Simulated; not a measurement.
System: ThIn3, space group Pm-3m, 4 atoms in the cell.

```cif
data_structure
_symmetry_space_group_name_H-M 'Pm-3m'
_symmetry_Int_Tables_number 221
_cell_length_a 4.9600
_cell_length_b 4.9600
_cell_length_c 4.9600
_cell_angle_alpha 90.000
_cell_angle_beta 90.000
_cell_angle_gamma 90.000
_cell_volume 122.02
loop_
_atom_site_label
_atom_site_type_symbol
_atom_site_symmetry_multiplicity
_atom_site_Wyckoff_symbol
_atom_site_fract_x
_atom_site_fract_y
_atom_site_fract_z
_atom_site_occupancy
Th1 Th 1 a 0.00000 0.00000 0.00000 1
In1 In 3 c 0.00000 0.50000 0.50000 1
```

Method: DFT, PBE, all-electron PAW with datasets made for the crystal, scalar-relativistic, no spin polarisation, 7×7×7 k mesh, 260 eV cutoff, Fermi-Dirac smearing of 0.08 eV.

What does the calculation give for the electronic structure? The path is Γ–X–M–Γ–R–X–R–M.

A metal: bands cross the Fermi level along this path. Bands cross the Fermi level on every line of the path. At M the nearest levels lie 0.72 eV below and 0.75 eV above the Fermi level.

The cell is at −6 GPa in this functional. Spin-orbit coupling is left out, which matters for Th.

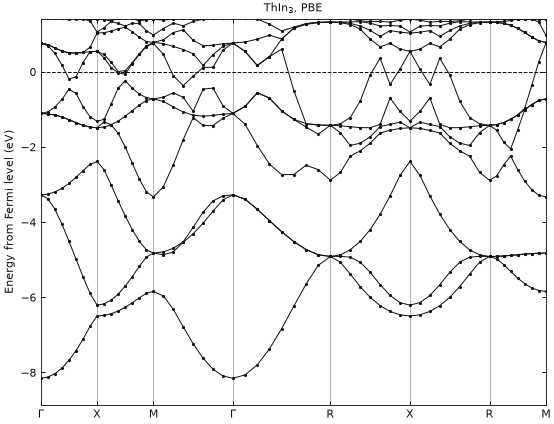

Band structure. Energies are counted from the Fermi level. The path runs straight from each named point to the next.

A run of the calculation behind this (4 atoms in its input) took 33 s of wall time on one thread (processor not recorded). The program was a development build.
